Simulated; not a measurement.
**Band-structure calculation, with input and output: Os**

Os (Fm-3m, 1 atom in the cell), computed with DFT, r2SCAN, PAW with the program's default frozen-core files, scalar-relativistic, no spin polarisation.

The structure derives from an entry of the Crystallography Open Database. It belongs to a series of runs on one base structure; here: functional r2scan, PAW files. Figures and captions count atoms from 1; the log counts them from 0 in places.

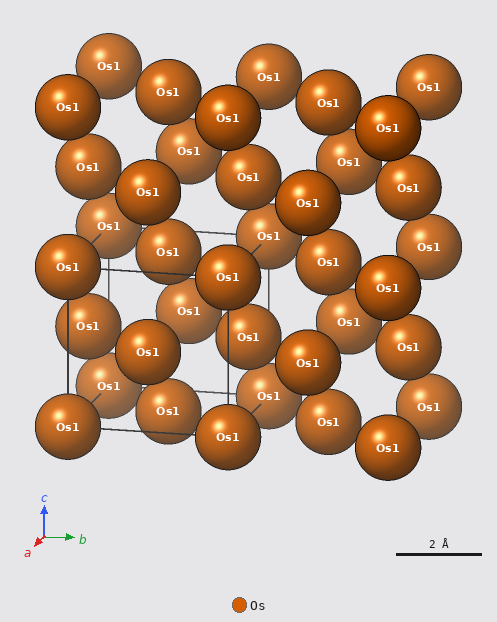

**Figure 1.** The structure (spheres-only view of the cell 4 times as large as that of the calculation, set on its symmetry axes, repeated 1 × 2 × 2, seen slightly off an axis; atoms are numbered from 1 in the order of the input). An atom can appear more than once, as a periodic image.

Input:
```yaml
crystal:
  lattice:
    - [0.0, 1.945, 1.945]
    - [1.945, 0.0, 1.945]
    - [1.945, 1.945, 0.0]
  atoms:
    - { symbol: Os, position: [0.0, 0.0, 0.0] }
kpoints:
  mp_grid: { grid: [14, 14, 14] }
  band_path:
    path:
      - [0.0, 0.0, 0.0]
      - [0.5, 0.0, 0.5]
      - [0.625, 0.25, 0.625]
      - [0.375, 0.375, 0.75]
      - [0.0, 0.0, 0.0]
      - [0.5, 0.5, 0.5]
      - [0.5, 0.25, 0.75]
      - [0.5, 0.0, 0.5]
    npoints: 5
scf:
  occupations: { method: fermi_dirac, width: 0.03 }
hamiltonian:
  xc: r2scan
  pseudopotentials: { kind: paw }
output:
  forces: true
  stress: true
  eigenvalues: true
  efg: { contact_densities: true }
  write_density: true
  write_potential: true
  elf: true
  volumetric_format: npy
```

Command:
```bash
dft run input.yaml --threads 1 --pin off --max-ram 2048MiB --backend cpu --events-out ev --progress --plain --runs-dir out
```

What the program printed:
```
Os: output.efg is read without spin–orbit coupling, which moves field gradients at and beside such atoms by some per cent and up to a factor of two; PAW files take it under magnetization.noncollinear and magnetization.spin_orbit
Engine: dft, aarch64-unknown-linux-gnu
Pseudopotentials: kind: paw
Pseudopotential: Os, paw, valence charge 16, recommended cutoff 500 eV (meta_gga), Os.paw
Functional definition: r2SCAN
  parameter k0 = 0.174
  parameter k1 = 0.065
  parameter a1 = 4.9479
  exchange = r2scan_x(k0 = k0, k1 = k1, a1 = a1)
  correlation = r2scan_c
Crystal: 1 atoms, lattice volume = 14.716 Å³
Basis set: ecut = 500 eV, 339 PW (Γ), exchange–correlation on 96×96×96 points (64 copies of the dense FFT grid, shifted against one another)
Bands: 12, of which v1, the nominal top of the filled ones, is band 8 counted from 1 (7 counted from 0)
Symmetry: 48 space group operations
Space group: Fm-3m (ITA 225), of the structure as read, at distance tolerance 2.5e-5 Å
k-points: 104 of 2744
Non-local potential: Os, projectors of the file, l = 0: 3, l = 1: 2, l = 2: 2, l = 3: 1
PAW form: soft (Blöchl's): semilocal exchange-correlation on the pseudo side does not see the compensation charge
PAW frozen core: Os, regenerated for the run's functional (the file was generated under x = pbe(κ = 0.804, μ = 0.2195149727645171), c = pbe(β = 0.06672455060314922))
PAW one-centre angular grid: Os, 590 points (default); XC on 160 Gauss nodes
Initial density: superposition of atomic densities (neutral atoms: chi_scale 0, normalization atom), corrected by the library's trained network
Initial wavefunctions: pseudopotential atomic-orbital guess
Functional: x = r2scan, c = r2scan; τ floored in thin density (d = 2e-4 eV/Å³)
SCF iter   1: F=—  HF=-11397.419355 eV  |F-HF|=—  |Δ(HF+E_count)|=         —  Δρ=9.40e-3  dr2=4.19e-3  dr2_τ=1.62e-2  ethr=1.77e-3  ⟨swp⟩=5.4  Hψ=7054  notcnv=0
preconditioner: auto → none  [metal: Δε(μ)=0.016 eV  Ē_g=12.037 eV  σ=0.030 eV  W_gap=0.13  n_scr=0 (ndim 8)  ℏωp=27.4 eV  f_vac=0.000  D(μ)=1.72/eV (n_scr^D=26)]
SCF iter   2: F=—  HF=-11397.435375 eV  |F-HF|=—  |Δ(HF+E_count)|=   1.60e-2  Δρ=4.23e-3  dr2=5.13e-4  dr2_τ=2.73e-4  ethr=2.62e-5  ⟨swp⟩=2.0  Hψ=2898  notcnv=0  defer=14
SCF iter   3: F=—  HF=-11397.435957 eV  |F-HF|=—  |Δ(HF+E_count)|=   5.82e-4  Δρ=1.19e-3  dr2=3.79e-5  dr2_τ=2.73e-5  ethr=3.21e-6  ⟨swp⟩=2.3  Hψ=1789  notcnv=0  defer=14
SCF iter   4: F=—  HF=-11397.436022 eV  |F-HF|=—  |Δ(HF+E_count)|=   6.49e-5  Δρ=1.25e-4  dr2=9.31e-7  dr2_τ=8.32e-8  ethr=2.37e-7  ⟨swp⟩=2.0  Hψ=1676  notcnv=0  defer=14
SCF iter   5: F=—  HF=-11397.436025 eV  |F-HF|=—  |Δ(HF+E_count)|=   3.06e-6  Δρ=3.55e-5  dr2=1.79e-7  dr2_τ=2.74e-8  ethr=5.82e-9  ⟨swp⟩=2.0  Hψ=1972  notcnv=0  defer=14
SCF iter   6: F=-11397.436025 eV  HF=-11397.436025 eV  |F-HF|=6.42e-10  |Δ(HF+E_count)|=   1.53e-8  Δρ=4.12e-6  dr2=2.00e-9  dr2_τ=1.35e-10  ethr=6.25e-10  ⟨swp⟩=8.7  Hψ=7744  notcnv=0
SCF 1 converged in 6 iterations: F = -11397.436025 eV  dr2 = 2.00e-9
  greatest PAW one-centre occupation: 1.000 electrons in one spin orbital (limit 2), on the Os atom at site 0 (counted from 0), in its partial waves of l = 0
NSCF: frozen V_eff on 36 k-points
SCF converged after 6 iterations
Free energy (F): -11397.436025 eV
Harris-Foulkes:  -11397.436025 eV  (|F-HF|=6.42e-10)
Internal energy: -11397.431355 eV  (E = F + TS)
E sigma→0 (E₀):  -11397.433690 eV
Entropy (-TS):   -0.004670 eV (-4.670 meV/atom)
Fermi energy:    24.107040 eV
--- Per-component energies (eV) ---
  E_band       = -103.721766
  E_kinetic    = 561.018228
  E_local      = -834.091985  (includes V_loc(G=0)·N_el)
  E_nonlocal   = -1.749726
  E_hartree    = 341.042344
  E_xc         = -252.146873
  E_vxc        = -313.031745  (∫ρ·V_xc dr)
  E_paw        = -9038.724943  (= ΣΔE_a)
  E_vpaw       = -216.271359  (= ΣTr[D̂ρ^β])
  E_aug_tail   = -0.000142  (compensation charges beyond the density's cutoff)
  E_vtau       = 18.321740  (kinetic-family band-sum trace: ∫τ·v_τ [+ j·A + Jᵃ·Aᵃ] dr)
  E_ewald      = -2172.393244
  E_core_change = -0.385013  (= ΣΔE_core)
  E_smearing   = -0.004670  (= −TS)
  E_closure    = 0.000000  (closes the sum)
  Σ components = -11397.436025   (vs F -11397.436025, Δ=0.00e0)
--- Forces (eV/Å), atoms counted from 1 ---
  atom   1  Os    -0.00000000     0.00000000    -0.00000000
  max |Σ_I F_I| component: 7.81e-32 eV/Å
--- Stress (GPa, compression-positive) ---
      -16.768191       0.000000      -0.000000
        0.000000     -16.768191      -0.000000
       -0.000000       0.000000     -16.768191
  P = ⅓ Tr σ = -16.7682 GPa (-167.682 kbar)
--- PAW observables at the nuclei: V_zz in 10²¹ V/m², potentials from the cell's mean, atoms counted from 1 ---
  atom   1  Os V_zz =    +0.000000   η = 0.0000   by run symmetry: forbidden
            electrostatic potential = -15468.063579 V   contact ρ = 10306896.125346 e/Å³
--- Band table (eV; the first three rows and the last of 104) ---
  k-point 0: bands = ["-64.2916", "-22.5730", "-22.5730", "-22.5730", "13.2892", "21.2687", "21.2687", "21.2687", "24.1918", "24.1918", "38.1485", "43.9240"]
  k-point 1: bands = ["-64.2871", "-22.6240", "-22.5798", "-22.5798", "13.5277", "21.1252", "21.3731", "21.3731", "24.1177", "24.1177", "38.5775", "42.9328"]
  k-point 2: bands = ["-64.2746", "-22.7652", "-22.5988", "-22.5988", "14.1993", "20.7945", "21.6141", "21.6141", "23.9986", "23.9986", "39.6454", "41.2061"]
  k-point 103: bands = ["-64.1707", "-23.2801", "-23.1549", "-22.9425", "18.3805", "19.3848", "20.8159", "23.5797", "27.2098", "33.3997", "33.6481", "34.9543"]
```

File rho_z.tsv:
```
# z_ang	rho[e/angstrom^3]
# format = dft-planar-average/11
# lattice	0.000000000	1.945000000	1.945000000
# lattice	1.945000000	0.000000000	1.945000000
# lattice	1.945000000	1.945000000	0.000000000
# sites	1
# site	76	0.000000000	0.000000000	0.000000000
0.000000	1.992857e0
0.114610	1.961829e0
0.229220	1.866729e0
0.343831	1.706203e0
0.458441	1.488525e0
0.573051	1.236511e0
0.687661	9.835587e-1
0.802272	7.619422e-1
0.916882	5.921613e-1
1.031492	4.788536e-1
1.146102	4.124253e-1
1.260712	3.781863e-1
1.375323	3.673957e-1
1.489933	3.781863e-1
1.604543	4.124253e-1
1.719153	4.788536e-1
1.833764	5.921613e-1
1.948374	7.619422e-1
2.062984	9.835587e-1
2.177594	1.236511e0
2.292204	1.488525e0
2.406815	1.706203e0
2.521425	1.866729e0
2.636035	1.961829e0
```

File v_z.tsv:
```
# z_ang	v_es[eV]	v_tot[eV]
# format = dft-planar-average/11
# xc	r2scan
# density_cutoff_ev	2000
# datasets	Os=:simpson_from_first_knot:soft:shift=0
# lattice	0.000000000	1.945000000	1.945000000
# lattice	1.945000000	0.000000000	1.945000000
# lattice	1.945000000	1.945000000	0.000000000
# sites	1
# site	76	0.000000000	0.000000000	0.000000000
0.000000	2.688835e0	-1.622298e1
0.114610	2.990314e0	-1.584369e1
0.229220	3.875276e0	-1.469358e1
0.343831	5.291193e0	-1.281625e1
0.458441	7.165509e0	-1.028961e1
0.573051	9.411692e0	-7.162660e0
0.687661	1.192285e1	-3.620725e0
0.802272	1.455547e1	7.079954e-3
0.916882	1.712001e1	3.421189e0
1.031492	1.938950e1	6.342891e0
1.146102	2.113786e1	8.550857e0
1.260712	2.220294e1	9.940585e0
1.375323	2.254955e1	1.042182e1
1.489933	2.220294e1	9.940585e0
1.604543	2.113786e1	8.550857e0
1.719153	1.938950e1	6.342891e0
1.833764	1.712001e1	3.421189e0
1.948374	1.455547e1	7.079954e-3
2.062984	1.192285e1	-3.620725e0
2.177594	9.411692e0	-7.162660e0
2.292204	7.165509e0	-1.028961e1
2.406815	5.291193e0	-1.281625e1
2.521425	3.875276e0	-1.469358e1
2.636035	2.990314e0	-1.584369e1
```

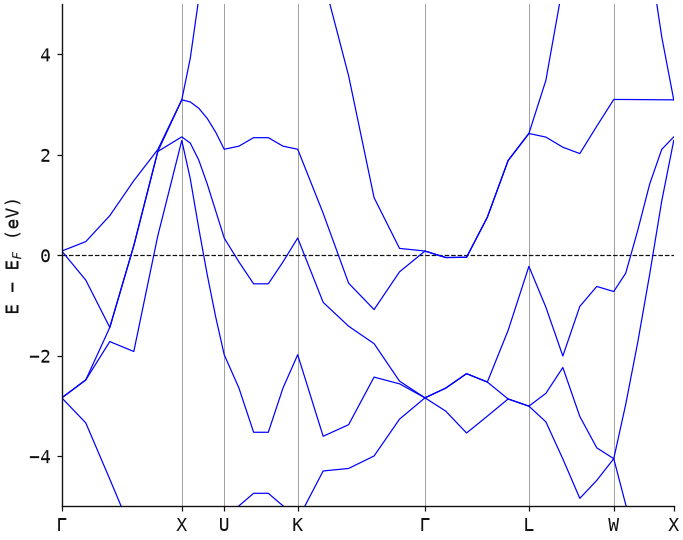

**Figure 2.** Band structure along Γ–X–U–K–Γ–L–W–X, with energies from the Fermi level. Bands cross the Fermi level: a metal at this level of theory.

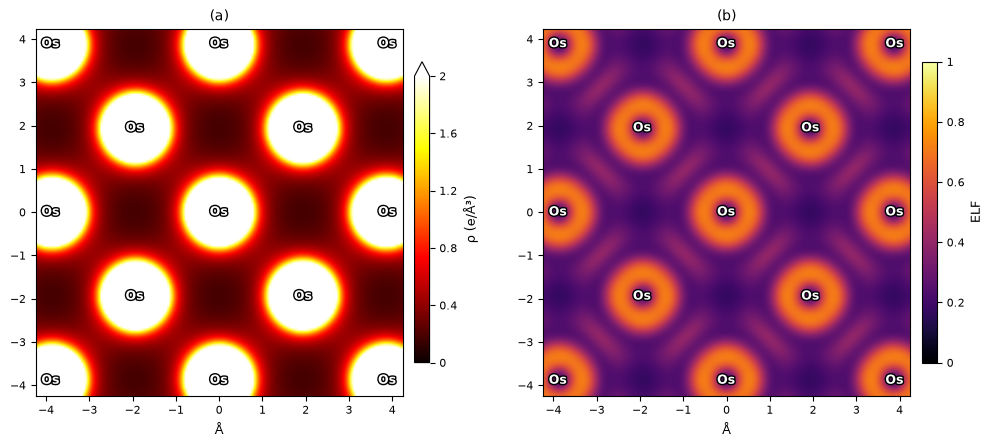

**Figure 3.** (a) valence charge density (pseudo); (b) electron localisation function on the (001) plane of the conventional cell. The section cuts through Os sites. Os–Os (2.75 Å): ρ is about 0.43 e/Å³ halfway; the ELF is about 0.40 at the midpoint, which marks nearly free electrons, as in a simple metal. Away from the nuclei the density in this plane falls to 0.18 e/Å³ at its lowest. The strong features right at Os lie inside the PAW spheres (semicore, d or f shells) and say nothing about bonding. The plotted fields are those of the smooth pseudo-waves, so they aren't physical inside the PAW spheres.

Results in brief:

```csv
quantity,value
outcome,converged
space group (tolerance 0.01 Å),Fm-3m (225)
electrons treated,16
free energy,−11397.4360 eV
Fermi energy,24.107 eV
pressure,−16.77 GPa
field gradient V_zz (10²¹ V/m²),zero at all sites
electronic character,metal
largest force (length of the vector),under 0.001 eV/Å
hardware,"1 thread of Arm Neoverse V1, 24 GiB of memory available, shared host"
wall time,6.3 s
peak memory,0.4 GiB
```

The program warns: the field gradients leave out spin–orbit coupling. Spin–orbit coupling is left out, which matters for Os. The cell is under a tension of 16.8 GPa at this level, so it is not at its volume of zero pressure.
